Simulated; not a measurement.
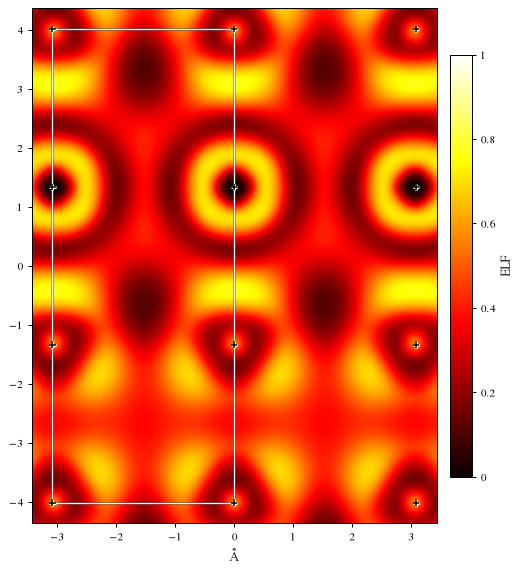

The electron localisation function on a plane through atoms (crosses mark nuclei in the plane).

Theory: DFT PBE, scalar-relativistic, plane waves, PAW.

Candidates:
A. Si$_{2}$W, a = 3.08 Å, b = 3.08 Å, c = 8.03 Å, α = 90.00°, β = 90.00°, γ = 90.00°. Space group I4/mmm; changed on purpose from its base cell (biaxial strain in the a-b plane, c and atoms relaxed: -4.5 %); computed pressure about 18 GPa in this cell.
B. C, a = 2.47 Å, b = 2.47 Å, c = 8.47 Å, α = 90.00°, β = 90.00°, γ = 120.00°. Space group P6₃/mmc; a cell that goes back to a database of computed crystals (as listed there, or changed since), not necessarily the ambient phase.

Which system is this?

Answer. Candidate A: Si$_{2}$W on the (010) plane of the conventional cell, which holds Si and W. Si–W (2.68 Å): the ELF peaks at about 0.75 in the valence shell of Si, 0.9 Å from its nucleus, and is about 0.40 at the midpoint.

Of two timed runs behind this (PBE cell relaxation; inputs of 4 to 6 atoms), the shorter needed 20 s of wall time and the longer 2.4 min, on 1 to 4 threads of Arm Neoverse V1 or Intel Xeon at 2.5 GHz (Skylake/Cascade Lake). The hosts were shared, and the program was a development build.
